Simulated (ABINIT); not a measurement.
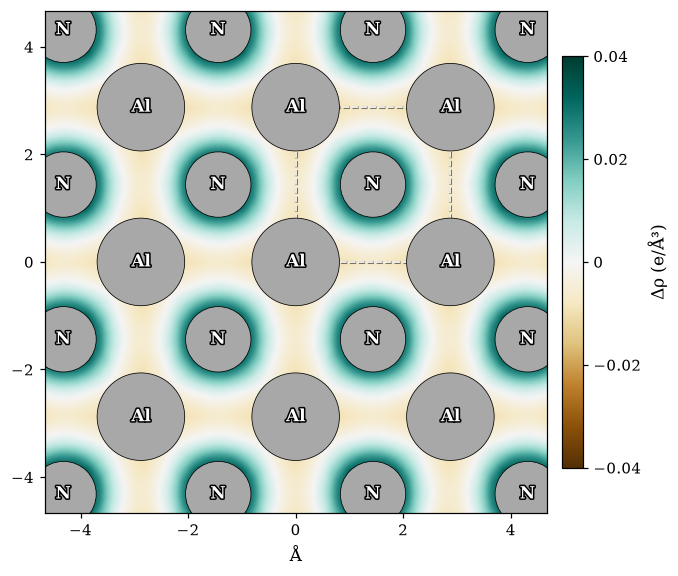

AlN. Difference of the valence pseudo-densities of two functionals at the same geometry, on the (011) plane of the calculation cell: SCAN less PBEsol.

Space group Fm-3m; a cell that goes back to a database of computed crystals (as listed there, or changed since), not necessarily the ambient phase.

Both computed with ABINIT (plane waves, PAW), on the same k-point mesh. Grey discs cover the atomic cores.

What does the difference map show?

Against PBEsol, SCAN gives less density around Al (−0.005 e/Å³ on average at 1.0 Å from the nucleus), more density around N (+0.019 e/Å³ on average at 0.8 Å from the nucleus) and a change of +0.005 e/Å³ at the midpoint of Al–N.

Of two timed runs behind this (inputs of 2 atoms), the shorter took 40 s of wall time and the longer 2.1 min, on one thread of Arm Neoverse V1. The hosts were shared with other jobs, which can slow a run.
